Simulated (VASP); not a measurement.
# Two runs on AlAs

System: AlAs (F-43m, 2 atoms in the cell).
Method of run A: Kohn-Sham DFT of a periodic cell, PBE, VASP PAW PBE potentials, recommended, no spin polarisation (VASP 6.6.1).

The structure derives from a Materials Project entry. 

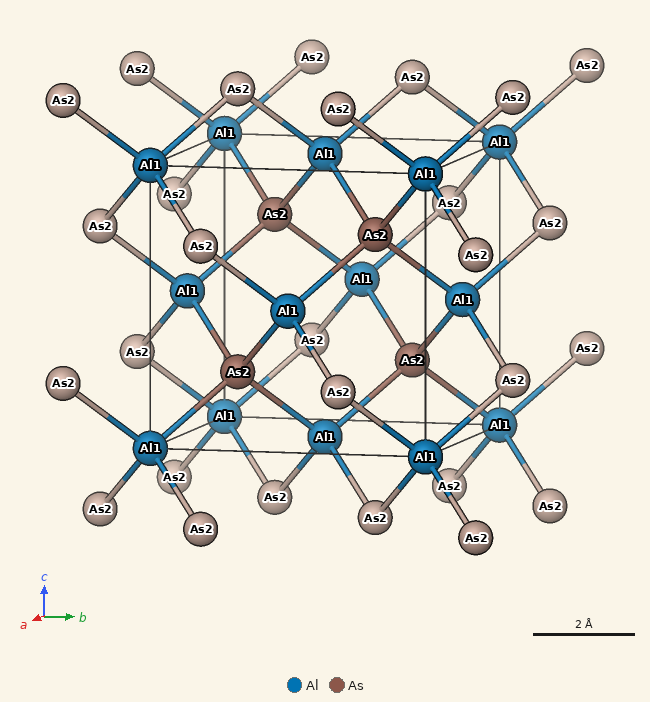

Fig. 1: The structure as given in the input (ball-and-stick view of the cell 4 times as large as that of the calculation, set on its symmetry axes, seen slightly off an axis; neighbours outside the cell are drawn fainter; atoms are numbered from 1 in the order of the input). Near neighbours in the crystal (not all of them lie inside the picture): Al has 4 As at 2.46 Å; As has 4 Al at 2.46 Å.

## INCAR, run A
```
PREC = Accurate
ENCUT = 600
EDIFF = 1E-7
ISMEAR = 0
SIGMA = 0.02
LREAL = F
LASPH = T
NELM = 100
ALGO = Normal
ISIF = 3
LWAVE = F
LCHARG = F
GGA = PE
IBRION = 2
NSW = 90
EDIFFG = -0.005
```

## KPOINTS, run A
```
regular mesh
0
Gamma
  8 8 8
```

## POSCAR, run A
```
AlAs
1.0
    0.0000000000      2.8379008000      2.8379008000
    2.8379008000      0.0000000000      2.8379008000
    2.8379008000      2.8379008000      0.0000000000
Al As
1 1
Direct
    0.0000000000      0.0000000000      0.0000000000
    0.2500000000      0.2500000000      0.2500000000
```

Command:
```bash
cat potpaw_PBE.64/Al/POTCAR potpaw_PBE.64/As/POTCAR > POTCAR
mpirun -np 1 vasp_std > vasp.out
```

Hardware: 1 thread of Intel Xeon (Emerald Rapids), 450 GiB of memory available, shared host.

## OSZICAR and lines of OUTCAR (run A)
```
N       E                     dE             d eps       ncg     rms          rms(c)
DAV:   1     0.181292519878E+02    0.18129E+02   -0.35650E+03   464   0.873E+02
DAV:   2    -0.892084467929E+01   -0.27050E+02   -0.26275E+02   656   0.954E+01
DAV:   3    -0.959614362182E+01   -0.67530E+00   -0.67530E+00   568   0.206E+01
DAV:   4    -0.960003542631E+01   -0.38918E-02   -0.38918E-02   728   0.175E+00
DAV:   5    -0.960004068875E+01   -0.52624E-05   -0.52624E-05   560   0.610E-02    0.320E+00
DAV:   6    -0.941128340034E+01    0.18876E+00   -0.39772E-01   504   0.288E+00    0.186E+00
DAV:   7    -0.937825486740E+01    0.33029E-01   -0.18024E-01   600   0.210E+00    0.682E-01
[...]
   2 F= -.93861478E+01 E0= -.93861478E+01  d E =-.711486E-02
       N       E                     dE             d eps       ncg     rms          rms(c)
DAV:   1    -0.939054370683E+01   -0.43959E-02   -0.63905E-02   528   0.143E+00    0.237E-01
DAV:   2    -0.938860294126E+01    0.19408E-02   -0.40937E-03   560   0.353E-01    0.111E-01
DAV:   3    -0.938814604555E+01    0.45690E-03   -0.17406E-03   528   0.208E-01    0.426E-02
DAV:   4    -0.938811687803E+01    0.29168E-04   -0.69948E-05   496   0.519E-02    0.229E-02
DAV:   5    -0.938811370988E+01    0.31681E-05   -0.85849E-06   632   0.181E-02    0.127E-02
DAV:   6    -0.938811394272E+01   -0.23284E-06   -0.38537E-07   504   0.472E-03    0.138E-03
DAV:   7    -0.938811389727E+01    0.45450E-07   -0.87696E-08   312   0.147E-03
   3 F= -.93881139E+01 E0= -.93881139E+01  d E =-.908094E-02
[... from OUTCAR:]
  free energy    TOTEN  =        -9.38811390 eV
  energy without entropy =       -9.38811390  energy(sigma->0) =       -9.38811390
 E-fermi :   3.7251     XC(G=0):  -8.8948     alpha+bet : -9.8947
  free  energy   TOTEN  =        -9.3881138973 eV
  energy  without entropy=       -9.3881138973  energy(sigma->0) =       -9.38811390
```

Run B used a changed input.

## The two runs side by side

```csv
quantity,run A,run B
outcome,converged,converged
free energy per atom (eV),−4.6941,−5.0040
gap on the mesh (eV),1.50,1.44
pressure (GPa),0.01,0.00
volume per atom (Å³),23.55,22.78
largest force (eV/Å),0.000,0.000
SCF iterations,27,25
irreducible k-points,29,29
```

What was changed in the input?

The change (lines with − go, lines with + come):
```diff
+IVDW = 12
```

The total energies belong to different models, so their difference says nothing on which is more stable or more accurate. The gap on the mesh goes from 1.50 to 1.44 eV. The volume per atom goes from 23.55 to 22.78 Å³. The SCF takes 25 iterations over all geometry steps against 27.

## OSZICAR and lines of OUTCAR (run B)
```
N       E                     dE             d eps       ncg     rms          rms(c)
DAV:   1     0.181292519878E+02    0.18129E+02   -0.35650E+03   464   0.873E+02
DAV:   2    -0.892084467929E+01   -0.27050E+02   -0.26275E+02   656   0.954E+01
DAV:   3    -0.959614362182E+01   -0.67530E+00   -0.67530E+00   568   0.206E+01
DAV:   4    -0.960003542631E+01   -0.38918E-02   -0.38918E-02   728   0.175E+00
DAV:   5    -0.960004068875E+01   -0.52624E-05   -0.52624E-05   560   0.610E-02    0.320E+00
DAV:   6    -0.941128340034E+01    0.18876E+00   -0.39772E-01   504   0.288E+00    0.186E+00
DAV:   7    -0.937825486740E+01    0.33029E-01   -0.18024E-01   600   0.210E+00    0.682E-01
[...]
DAV:   6    -0.937563022438E+01   -0.49081E-07   -0.43394E-08   264   0.164E-03
   2 F= -.10008022E+02 E0= -.10008022E+02  d E =-.918332E-04
       N       E                     dE             d eps       ncg     rms          rms(c)
DAV:   1    -0.937684282245E+01   -0.12126E-02   -0.86356E-04   520   0.167E-01    0.280E-02
DAV:   2    -0.937681560927E+01    0.27213E-04   -0.54562E-05   560   0.414E-02    0.132E-02
DAV:   3    -0.937680820108E+01    0.74082E-05   -0.24408E-05   512   0.246E-02    0.500E-03
DAV:   4    -0.937680753872E+01    0.66236E-06   -0.91200E-07   504   0.605E-03    0.269E-03
DAV:   5    -0.937680733076E+01    0.20796E-06   -0.10573E-07   272   0.207E-03    0.127E-03
DAV:   6    -0.937680731962E+01    0.11141E-07   -0.98850E-09   232   0.826E-04
   3 F= -.10008051E+02 E0= -.10008051E+02  d E =-.121136E-03
[... from OUTCAR:]
  energy without entropy =       -9.37680732  energy(sigma->0) =       -9.37680732
 E-fermi :   3.9847     XC(G=0):  -9.0240     alpha+bet :-10.2303
  external pressure =        0.04 kB  Pullay stress =        0.00 kB
  free  energy   TOTEN  =       -10.0080514965 eV
  energy  without entropy=      -10.0080514965  energy(sigma->0) =      -10.00805150
```

Wall time of the runs with 2 atoms in the input: PBE+D3(BJ) cell relaxation, 17 s; PBE cell relaxation, 19 s. They ran on one MPI rank of Intel Xeon Platinum 8559C (Emerald Rapids). Each time covers all that its run computed. The machines were shared with other jobs.
